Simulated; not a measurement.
**A series of single points on SnO$_{2}$**

System: SnO$_{2}$ (I4₁/amd, 6 atoms in the cell).
Method: DFT LDA, scalar-relativistic, plane waves, PAW, no spin polarisation.

The 9 runs differ only in the geometry, by a strain of the cell at fixed fractional positions. Against run 5, the strain is εzz = η. The structure derives from a Materials Project entry.

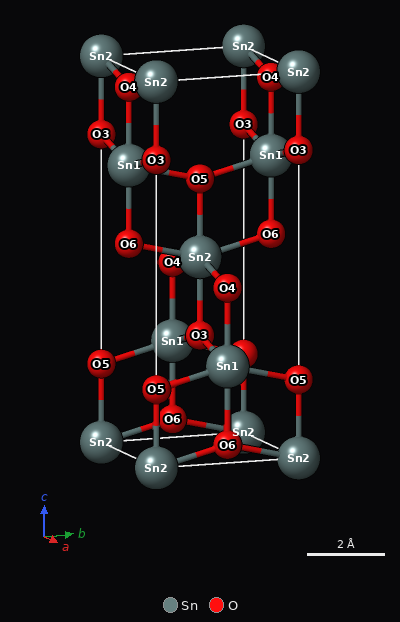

Figure 1. The structure of run 5 (ball-and-stick view of the cell 2 times as large as that of the calculation, set on its symmetry axes, seen slightly off an axis; atoms are numbered from 1 in the order of the input).

### Input of run 5
```yaml
crystal:
  lattice:
    - [-1.9861130355, 1.9861130355, 5.1156186316]
    - [1.9861130355, -1.9861130355, 5.1156186316]
    - [1.9861130355, 1.9861130355, -5.1156186316]
  atoms:
    - { symbol: Sn, position: [0.75, 0.25, 0.5] }
    - { symbol: Sn, position: [0.0, 0.0, 0.0] }
    - { symbol: O, position: [0.7969975836, 0.7969975836, 0.0] }
    - { symbol: O, position: [0.9530024164, 0.4530024164, 0.5] }
    - { symbol: O, position: [0.2030024164, 0.2030024164, 0.0] }
    - { symbol: O, position: [0.5469975836, 0.0469975836, 0.5] }
basis:
  ecutwfc: 420
kpoints:
  mp_grid: { grid: [10, 10, 10] }
hamiltonian:
  xc: lda
scf:
  occupations: { method: gaussian, width: 0.05 }
output:
  forces: true
  stress: true
  eigenvalues: true
```

Command:
```bash
dft run input.yaml --threads 1 --pin off --max-ram 2560MiB --backend cpu --events-out ev --progress --plain --runs-dir out
```

Lattice vectors (Å) and fractional positions of run 5:
```
  -1.986113    1.986113    5.115619
   1.986113   -1.986113    5.115619
   1.986113    1.986113   -5.115619
Sn  0.750000  0.250000  0.500000
Sn  0.000000  0.000000  0.000000
O   0.796998  0.796998 -0.000000
O   0.953002  0.453002  0.500000
O   0.203002  0.203002  0.000000
O   0.546998  0.046998  0.500000
```

Run 4 differs from it as follows:
```diff
-    - [-1.9861130355, 1.9861130355, 5.1156186316]
-    - [1.9861130355, -1.9861130355, 5.1156186316]
-    - [1.9861130355, 1.9861130355, -5.1156186316]
+    - [-1.9861130355, 1.9861130355, 5.0647169536]
+    - [1.9861130355, -1.9861130355, 5.0647169536]
+    - [1.9861130355, 1.9861130355, -5.0647169536]
```

### Results, with one run withheld

```csv
run,strain parameter η (%),"free energy per atom, from the lowest run given (meV)",pressure (GPa),gap on the mesh (eV)
1,−2.4876,6.54,4.62,2.02
2,−1.9900,3.42,3.38,1.95
3,−1.4925,1.28,2.20,1.88
4,−0.9950,?,?,?
5,0.0000,0.00,−1.05,1.66
6,0.4975,1.17,−2.04,1.59
7,0.9950,3.04,−2.99,1.52
8,1.2438,4.23,−3.44,1.48
9,1.4925,5.55,−3.89,1.44
```

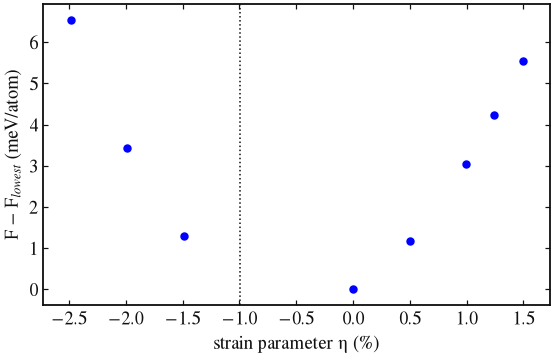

Figure 2. Free energy per atom of the runs given; the dotted line marks run 4.

What should run 4 give?

A cubic polynomial in the coordinate, fitted to the 8 runs given, misses them by at most 0.01 meV per atom. With x = η + 0.2177, it reads F = −0.26093 + 0.9098 x + 1.571 x² − 0.065878 x³ (meV per atom). At run 4 it gives 0.01 meV per atom, and the run itself gives 0.02. The fit has its minimum at η = −0.5022 %. The gap on the mesh goes, without turning, from 2.02 eV in run 1 to 1.44 eV in run 9; run 4 has 1.81 eV. These are gaps of this functional on this mesh, which can miss the band edges; they aren't the measured gap.

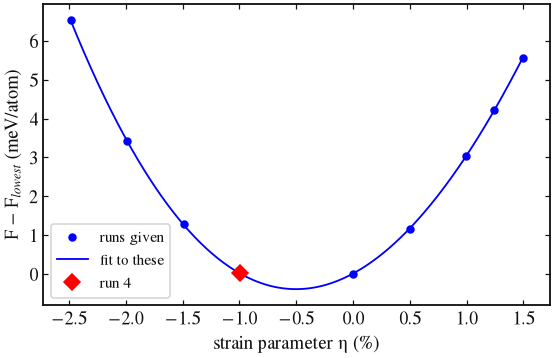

Figure 3. The fit and the withheld run.

### Output, shortened to warnings, some set-up lines, iterations and results (run 4)
```
Basis set: ecut = 420 eV, 1589 PW (Γ), FFT grids on a1+a3, a2+a3, a3
Symmetry: 16 space group operations
k-points: 102 of 1000
Initial density: superposition of atomic densities (neutral atoms: chi_scale 0, normalization atom), corrected by the library's trained network
[...]
SCF iter   1: F=—  HF=-13979.870833 eV  |F-HF|=—  |Δ(HF+E_count)|=         —  Δρ=1.62e-2  dr2=1.76e-1  ethr=1.77e-3  ⟨swp⟩=6.2  Hψ=14672  notcnv=0  defer=12
SCF iter   2: F=—  HF=-13979.820537 eV  |F-HF|=—  |Δ(HF+E_count)|=   5.03e-2  Δρ=4.31e-3  dr2=5.84e-3  ethr=3.38e-4  ⟨swp⟩=2.2  Hψ=5554  notcnv=0  defer=190
SCF iter   3: F=—  HF=-13979.818494 eV  |F-HF|=—  |Δ(HF+E_count)|=   2.04e-3  Δρ=1.85e-3  dr2=1.60e-3  ethr=1.12e-5  ⟨swp⟩=2.7  Hψ=5717  notcnv=0  defer=88
SCF iter   4: F=—  HF=-13979.818009 eV  |F-HF|=—  |Δ(HF+E_count)|=   4.86e-4  Δρ=3.18e-4  dr2=8.58e-5  ethr=3.08e-6  ⟨swp⟩=2.0  Hψ=5698  notcnv=0  defer=88
SCF iter   5: F=—  HF=-13979.818009 eV  |F-HF|=—  |Δ(HF+E_count)|=   7.05e-7  Δρ=8.10e-5  dr2=5.82e-6  ethr=1.65e-7  ⟨swp⟩=2.4  Hψ=4262  notcnv=0  defer=88
SCF iter   6: F=—  HF=-13979.818011 eV  |F-HF|=—  |Δ(HF+E_count)|=   1.84e-6  Δρ=1.93e-5  dr2=2.21e-7  ethr=1.12e-8  ⟨swp⟩=2.6  Hψ=4589  notcnv=0  defer=88
SCF iter   7: F=-13979.818011 eV  HF=-13979.818011 eV  |F-HF|=2.29e-9  |Δ(HF+E_count)|=   2.32e-8  Δρ=2.83e-6  dr2=4.52e-9  ethr=1.92e-10  ⟨swp⟩=9.4  Hψ=13582  notcnv=0
SCF 1 converged in 7 iterations: F = -13979.818011 eV  dr2 = 4.52e-9
SCF converged after 7 iterations
Free energy (F): -13979.818011 eV
Harris-Foulkes:  -13979.818011 eV  (|F-HF|=2.29e-9)
Internal energy: -13979.818011 eV  (E = F + TS)
E sigma→0 (E₀):  -13979.818011 eV
Fermi energy:    7.850483 eV
--- Per-component energies (eV) ---
  E_band       = -220.200997
  E_kinetic    = 1081.745160
  E_local      = -3533.504783  (includes V_loc(G=0)·N_el)
  E_nonlocal   = 151.168238
  E_hartree    = 1769.665051
  E_xc         = -1041.723903
  E_vxc        = -564.047752  (∫ρ·V_xc dr)
  E_paw        = -8602.822312  (= ΣΔE_a)
  E_vpaw       = -894.900302  (= ΣTr[D̂ρ^β])
  E_aug_tail   = 0.010106  (compensation charges beyond the density's cutoff)
  E_ewald      = -3805.593050
  E_core_change = 1.237482  (= ΣΔE_core)
  E_smearing   = -0.000000  (= −TS)
  E_closure    = -0.000000  (closes the sum)
  Σ components = -13979.818011   (vs F -13979.818011, Δ=0.00e0)
--- Forces (eV/Å), atoms counted from 1 ---
  atom   1  Sn     0.00000000    -0.00000000     0.00000000
  atom   2  Sn     0.00000000    -0.00000000     0.00000000
  atom   3  O     -0.00000000     0.00000000    -0.09571397
  atom   4  O     -0.00000000    -0.00000000     0.09571397
  atom   5  O      0.00000000     0.00000000     0.09571397
  atom   6  O      0.00000000     0.00000000    -0.09571397
  max |Σ_I F_I| component: 2.78e-17 eV/Å
--- Stress (GPa, compression-positive) ---
        0.620164       0.000000      -0.000000
        0.000000       0.620164      -0.000000
        0.000000       0.000000       1.964061
  P = ⅓ Tr σ = 1.0681 GPa (10.681 kbar)
```

Time and hardware: 9 timed runs behind this (LDA single point; inputs of 6 atoms) took 9.3 to 13 s of wall time each (median 12 s), on one thread of virtual AMD Turin (Zen 5). The hosts were shared, so the times are rough. The program was a development build.
